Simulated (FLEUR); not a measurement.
# A series of single points on Ti

System: Ti (3 atoms in the cell).
Method: Kohn-Sham DFT of a periodic cell, WC, all-electron, no spin polarisation (FLEUR MaX-R8.1 (later development tree)).

The 5 runs differ only in the geometry, by an even scaling of the cell at fixed fractional positions. The structure derives from a Materials Project entry.

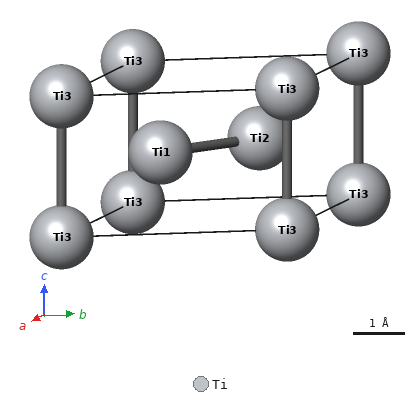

Figure 1. The structure of run 3 (ball-and-stick view of the cell of the calculation, seen slightly off an axis; atoms are numbered from 1 in the order of the input).

**Input of run 3**
```
<?xml version="1.0" encoding="UTF-8" standalone="no"?>
<fleurInput fleurInputVersion="0.39">
   <comment>
      Ti                                                                                                  
   </comment>
   <calculationSetup>
      <cutoffs Kmax="4.38" Gmax="13.6" GmaxXC="13.6" numbands="0"/>
      <scfLoop itmax="60" minDistance="0.00001" maxIterBroyd="15" imix="Anderson" alpha="0.05" precondParam="0.0" spinf="2.0" sdNocoIR="T"/>
      <coreElectrons ctail="T" frcor="F" kcrel="0" coretail_lmax="0"/>
      <xcFunctional name="wc" relativisticCorrections="F"/>
      <magnetism jspins="1"/>
      <soc l_soc="F" theta="0.0" phi="0.0" spav="F"/>
      <expertModes spex="0" secvar="F"/>
      <geometryOptimization l_f="F" forcealpha="1.0" forcemix="BFGS" epsdisp="0.00001" epsforce="0.00001"/>
      <ldaU l_linMix="F" mixParam="0.05" spinf="1.0"/>
   </calculationSetup>
   <cell>
      <bzIntegration valenceElectrons="36.0" mode="hist" fermiSmearingEnergy="0.00183747">
         <kPointListSelection listName="default-1"/>
         <!-- k-points included here -->
         <xi:include xmlns:xi="http://www.w3.org/2001/XInclude" href="kpts.xml"> </xi:include>
      </bzIntegration>
      <!-- symmetry operations included here -->
      <xi:include xmlns:xi="http://www.w3.org/2001/XInclude" href="sym.xml"> </xi:include>
      <bulkLattice scale="1.0000000000">
         <bravaisMatrix>
            <row-1>    8.6310875382253194     0.0000000000000000     0.0000000000000000</row-1>
            <row-2>   -4.3155437691126597     7.4747410703805031     0.0000000000000000</row-2>
            <row-3>    0.0000000000000000     0.0000000000000000     5.3408276315200558</row-3>
         </bravaisMatrix>
      </bulkLattice>
   </cell>
   <atomSpecies>
      <species name="Titanium (Ti)" element="Ti" atomicNumber="22">
         <mtSphere radius="2.24" gridPoints="763" logIncrement="0.016"/>
         <atomicCutoffs lmax="9" lnonsphr="7"/>
         <electronConfig flipSpins="F">
            <coreConfig>(1s1/2) (2s1/2) (2p1/2) (2p3/2)</coreConfig>
            <valenceConfig>(3s1/2) (3p1/2) (3p3/2) (4s1/2) (3d3/2) (3d5/2)</valenceConfig>
            <stateOccupation state="(3d3/2)" spinUp="0.400000" spinDown="0.400000"/>
            <stateOccupation state="(3d5/2)" spinUp="0.600000" spinDown="0.600000"/>
         </electronConfig>
         <energyParameters s="4" p="4" d="3" f="4"/>
         <lo type="SCLO" l="0" n="3" eDeriv="0"/>
         <lo type="SCLO" l="1" n="3" eDeriv="0"/>
         <lo type="SCLO" l="1" n="3" eDeriv="1"/>
         <lo type="SCLO" l="2" n="3" eDeriv="2"/>
         <lo type="SCLO" l="3" n="4" eDeriv="2"/>
      </species>
   </atomSpecies>
   <atomGroups>
      <atomGroup species="Titanium (Ti)">
         <relPos label="                   1">-1.000/3.000 1.000/3.000 1.000/2.000</relPos>
         <relPos label="                   2">1.000/3.000 -1.000/3.000 1.000/2.000</relPos>
         <force calculate="T" relaxXYZ="TTT"/>
      </atomGroup>
      <atomGroup species="Titanium (Ti)">
         <relPos label="                   3">.0000000000 .0000000000 .0000000000</relPos>
         <force calculate="T" relaxXYZ="TTT"/>
      </atomGroup>
   </atomGroups>
   <output dos="F" band="F" slice="F">
      <checks vchk="F" cdinf="F"/>
      <bandDOS minEnergy="-.5*Htr" maxEnergy="0.5*Htr" sigma="0.015" storeEVData="T"/>
      <vacuumDOS vacdos="F" integ="F" star="F" nstars="0" locx1="0.0" locy1="0.0" locx2="0.0" locy2="0.0" nstm="0" tworkf="0.0"/>
      <unfoldingBand unfoldBand="F" supercellX="1" supercellY="1" supercellZ="1"/>
      <plotting iplot="0" polar="F">
         <plot TwoD="T" vec1="  1.0  0.0  0.0" vec2="  0.0  1.0  0.0" vec3="  0.0  0.0  1.0" zero="  0.0  0.0  0.0" file="plot"/>
      </plotting>
      <chargeDensitySlicing numkpt="0" minEigenval="0.0" maxEigenval="0.0" nnne="0" pallst="F"/>
      <specialOutput eonly="F"/>
      <moessbauerParams electricFieldGradient="T" isomerShift="T" coreHyperfine="T" valenceHyperfine="T"/>
      <magneticCircularDichroism mcd="F" energyLo="-10.0" energyUp="0.0"/>
   </output>
  <!-- We include the file relax.xml here to enable relaxations (see documentation) -->
  <xi:include xmlns:xi="http://www.w3.org/2001/XInclude" href="relax.xml"> <xi:fallback/> </xi:include>
</fleurInput>
```

Command:
```bash
inpgen -f crystal.txt -profile fastHighL; fleur_MPI
```

Run 2 has the same physical settings and fractional positions; its lattice vectors (Å) are:
```
   4.505646    0.000000    0.000000
  -2.252823    3.902004    0.000000
   0.000000    0.000000    2.788047
```

**Results, with one run withheld**

```csv
run,volume per atom (Å³),"free energy per atom, from the lowest run given (meV)"
1,15.999,0.00
2,16.339,?
3,17.020,0.88
4,17.701,25.05
5,18.041,42.96
```

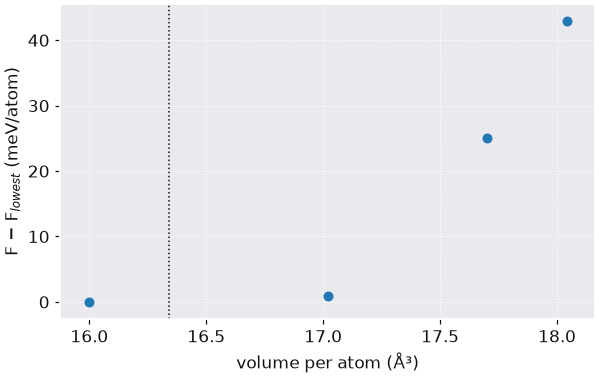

Figure 2. Free energy per atom of the runs given; the dotted line marks run 2.

What should run 2 give?

A quadratic polynomial in V^(−2/3) (the Birch–Murnaghan form), fitted to the 4 runs given, misses them by at most 0.04 meV per atom. With x = V^(−2/3) − 0.15031 Å⁻², it reads F = 4.4725 − 4875.6 x + 5.919e+05 x² (meV per atom). At run 2 it gives −5.11 meV per atom, and the run itself gives −5.04. The fit has its minimum at 16.478 Å³ per atom, where V d²F/dV² gives 122 GPa. Cell shape and fractional positions are held, so this is the stiffness under even scaling; the relaxed bulk modulus wasn't computed.

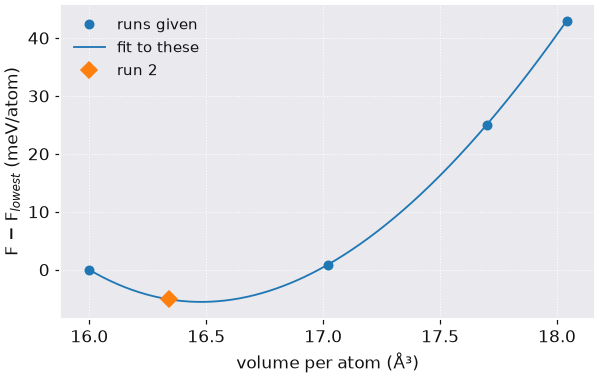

Figure 3. The fit and the withheld run.

**Output (run 2)**
```
Welcome to FLEUR        (www.flapw.de)
      MaX-Release 8.1          (www.max-centre.eu)

 ========== k-point set info ==========
 Selected k-point list: default-1
 k-point list type: mesh
 7 x 7 x 9
 Number of k points: 40

 ------------Calculation Setup---------------------------
 Number of MPI-tasks      :            1
 Number of PE/node        :            1
 Number of OMP-threads    :            1
 Most efficient MPI parallelization for:
           1           2           4           5           8          10          20          40
 Additional eigenvalue parallelization possible
 Number of basis functions:          587
 Approximate size of matrices (H+S) per k-point:         0.005 GB
 --------------------------------------------------------

 Iteration:     1   Distance:       8.44247963 me/bohr^3

 Iteration:     2   Distance:       7.22491034 me/bohr^3

 Iteration:     3   Distance:       4.72205517 me/bohr^3

 Iteration:     4   Distance:       2.90433172 me/bohr^3

 Iteration:     5   Distance:       2.19599334 me/bohr^3

 Iteration:     6   Distance:       0.68193342 me/bohr^3

 Iteration:     7   Distance:       1.36866625 me/bohr^3

 Iteration:     8   Distance:       0.47622265 me/bohr^3

 Iteration:     9   Distance:       0.11708041 me/bohr^3

 Iteration:    10   Distance:       0.02146526 me/bohr^3

 Iteration:    11   Distance:       0.01656964 me/bohr^3

 Iteration:    12   Distance:       0.00625748 me/bohr^3

 Iteration:    13   Distance:       0.00318102 me/bohr^3

 Iteration:    14   Distance:       0.00033422 me/bohr^3

 Iteration:    15   Distance:       0.00041716 me/bohr^3

 Iteration:    16   Distance:       0.00023135 me/bohr^3

 Iteration:    17   Distance:       0.00017029 me/bohr^3

 Iteration:    18   Distance:       0.00006318 me/bohr^3

 Iteration:    19   Distance:       0.00001027 me/bohr^3

 Iteration:    20   Distance:       0.00000213 me/bohr^3

 ********************************************************************
 Run finished successfully
 Stop message:
   all done
 ********************************************************************
```

Run times: 5 timed runs behind this (WC equation of state; inputs of 3 atoms) needed 82 s to 1.7 min of wall time each (median 91 s), on one thread of Arm Neoverse V1. The hosts were shared, so the times are rough.
